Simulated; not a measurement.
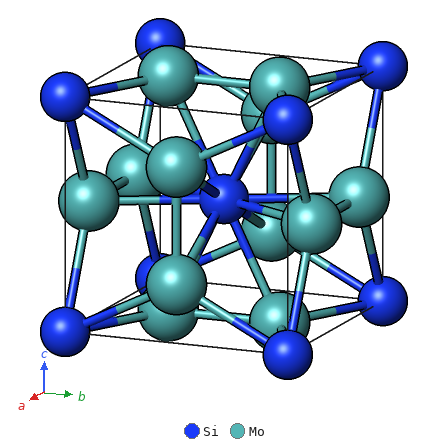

System: SiMo₃, space group Pm-3n (No. 223). The picture shows the conventional cell.

Structure:
```
CELL_PARAMETERS angstrom
4.86159 0.00000 0.00000
0.00000 4.86159 0.00000
0.00000 0.00000 4.86159
ATOMIC_POSITIONS crystal
Si 0.00000 0.00000 0.00000
Si 0.50000 0.50000 0.50000
Mo 0.25000 0.00000 0.50000
Mo 0.50000 0.75000 0.00000
Mo 0.75000 0.00000 0.50000
Mo 0.50000 0.25000 0.00000
Mo 0.00000 0.50000 0.75000
Mo 0.00000 0.50000 0.25000
```

One of the inputs:
```
crystal:
  lattice:
    - [4.8124748892, 0.0, 0.0]
    - [0.0, 4.8124748892, 0.0]
    - [0.0, 0.0, 4.8124748892]
  atoms:
    - { symbol: Si, position: [0.0, 0.0, 0.0] }
    - { symbol: Si, position: [0.5, 0.5, 0.5] }
    - { symbol: Mo, position: [0.25, 0.0, 0.5] }
    - { symbol: Mo, position: [0.5, 0.75, 0.0] }
    - { symbol: Mo, position: [0.75, 0.0, 0.5] }
    - { symbol: Mo, position: [0.5, 0.25, 0.0] }
    - { symbol: Mo, position: [0.0, 0.5, 0.75] }
    - { symbol: Mo, position: [0.0, 0.5, 0.25] }
basis:
  ecutwfc: 420
kpoints:
  mp_grid: { grid: [8, 8, 8] }
hamiltonian:
  xc: pbesol
scf:
  occupations: { method: gaussian, width: 0.1 }
output:
  forces: true
  stress: true
  eigenvalues: true
  write_density: true
  write_potential: true
  elf: true
  volumetric_format: npy
```

Command:
```bash
dft run input.yaml --threads 2 --pin off --max-ram 5120MiB --backend cpu --events-out ev --progress --plain --runs-dir out
```

Computed with an electronic-structure code: third-order Birch-Murnaghan fit to density functional energies at scaled volumes of the given relaxed cell, shape and atoms relaxed at each volume (as far as symmetry leaves them free); energies count from the fitted minimum; plane waves with PAW datasets, Γ-centred k mesh. Level: PBEsol, no spin polarisation.

wave cutoff 420 eV; k mesh 8×8×8; occupations Gaussian; smearing width 0.1 eV.

Predict the energy above the minimum against volume. The volume takes the values 12.639, 13.070, 13.501, 13.932, 14.363, 14.794, 15.225, 15.799 Å³/atom.

A third-order Birch–Murnaghan fit gives V0 = 14.36 Å³/atom, B0 = 268 GPa and B′ = 4.2. The energy above the minimum is 215.7 meV/atom at volume 12.639 Å³/atom and 101.5 meV/atom at 15.799 Å³/atom; the lowest computed point is at volume 14.363 Å³/atom (0.0 meV/atom), and no other minimum shows. The solid is metallic at every point.

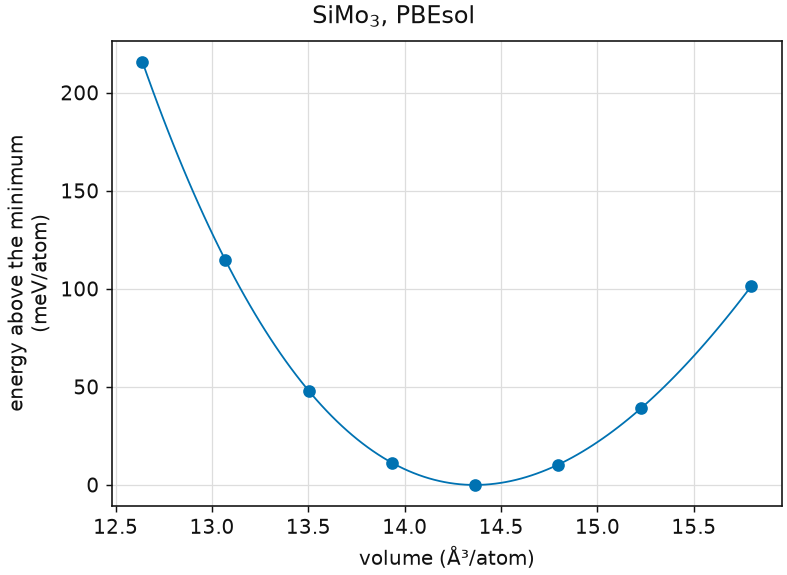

Wall time of the runs with 8 atoms in the input, where recorded: PBEsol single point (7 runs), 7.5 to 9.6 s each; PBEsol cell relaxation, 53 s. They ran on 2 threads of Intel Xeon Platinum 8259CL (Skylake/Cascade Lake). Each time covers all that its run computed. The hosts were shared, and the program was a development build.
